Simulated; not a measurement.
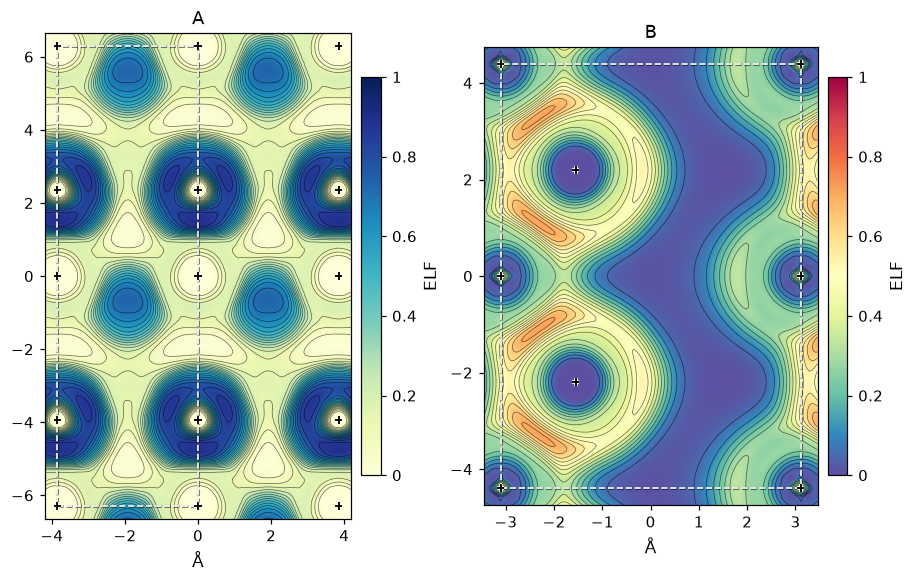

The electron localisation function of 2 systems, each on a plane through atoms (crosses mark nuclei in the plane).

All numbers below come from an electronic-structure code, DFT PBE, scalar-relativistic, plane waves, PAW.

System 1: ZnS, the (100) plane of the conventional cell. Space group P6₃mc; a cell that goes back to a database of computed crystals (as listed there, or changed since), not necessarily the ambient phase.

```cif
data_structure
_symmetry_space_group_name_H-M 'P 1'
_symmetry_Int_Tables_number 1
_cell_length_a 3.8462
_cell_length_b 3.8462
_cell_length_c 12.5887
_cell_angle_alpha 90.000
_cell_angle_beta 90.000
_cell_angle_gamma 120.000
_cell_volume 161.27
loop_
_atom_site_label
_atom_site_type_symbol
_atom_site_fract_x
_atom_site_fract_y
_atom_site_fract_z
_atom_site_occupancy
Zn1 Zn 0.66667 0.33333 0.75004 1
Zn2 Zn 0.33333 0.66667 0.25004 1
Zn3 Zn 0.00000 0.00000 0.50009 1
Zn4 Zn 0.00000 0.00000 0.00009 1
S1 S 0.66667 0.33333 0.93761 1
S2 S 0.33333 0.66667 0.43761 1
S3 S 0.00000 0.00000 0.68726 1
S4 S 0.00000 0.00000 0.18726 1
```

System 2: GaSb, the (101) plane of the conventional cell. Space group F-43m.

Which map belongs to which system?

Panel A is system 1, ZnS: the plane holds Zn and S. Zn–S (2.36 Å): the ELF peaks at about 0.90 in the valence shell of S, 0.9 Å from its nucleus, and is about 0.55 at the midpoint. Panel B is system 2, GaSb: the plane holds Ga and Sb. Ga–Sb (2.69 Å): the ELF peaks at about 0.70 between the atoms.

Of two timed runs behind this (PBE cell relaxation; inputs of 2 to 8 atoms), the shorter took 9.5 s of wall time and the longer 1.7 min, on 2 threads of AMD EPYC 9R45 (Zen 5) or Arm Neoverse V1. Launch command: `dft run input.yaml --threads 2 --pin off --max-ram 5120MiB --backend cpu --events-out ev --progress --plain --runs-dir out`. The hosts were shared with other jobs. The program was a development build.
